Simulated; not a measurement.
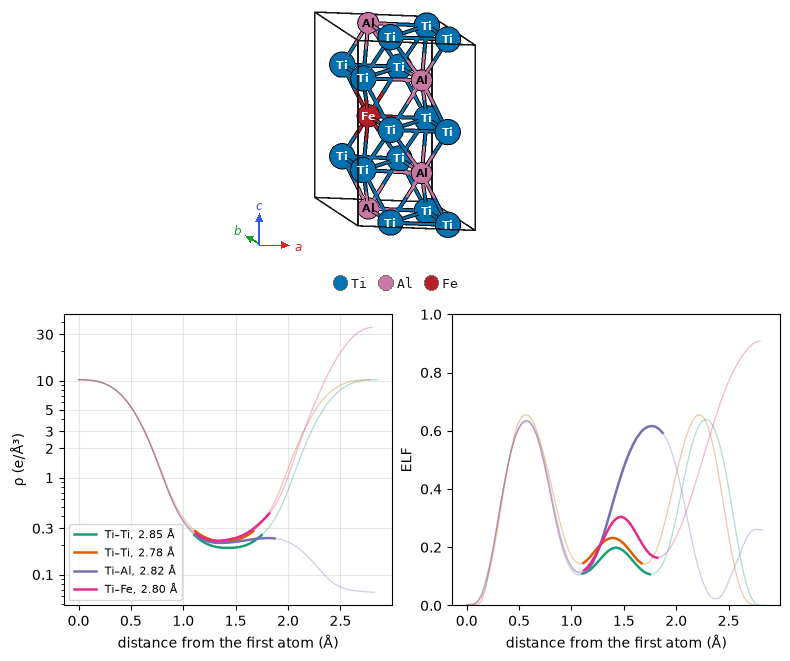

*Ti12Al3Fe. Valence pseudo-density and electron localisation function along straight lines between neighbouring atoms. Thin, pale parts lie inside the atomic spheres. The structure is drawn too.*

Space group P-6m2; spin-polarised.

Theory: DFT PBE, scalar-relativistic, plane waves, PAW.

Core electrons are frozen (PAW), and the valence fields are smoothed inside the atomic spheres.

Q: Compare the contacts.

A: Ti–Ti (2.85 Å): ρ is about 0.19 e/Å³ halfway; the ELF is about 0.20 at the midpoint: no shared electron pair shows on this line.
Ti–Ti (2.78 Å): the density is about 0.22 e/Å³ at the midpoint; the ELF is about 0.25 at the midpoint (no shared electron pair shows on this line).
Ti–Al (2.82 Å): the density is about 0.21 e/Å³ at the midpoint; the ELF is about 0.35 at the midpoint.
Ti–Fe (2.80 Å): the density is about 0.23 e/Å³ at the midpoint; the ELF is about 0.30 at the midpoint; no shared electron pair shows on this line.

The PBE cell relaxation behind this (16 atoms in its input) needed 7.1 min of wall time on 2 threads of virtual AMD Turin (Zen 5), with a peak memory of 1.2 GiB. The host was shared, and the program was a development build.
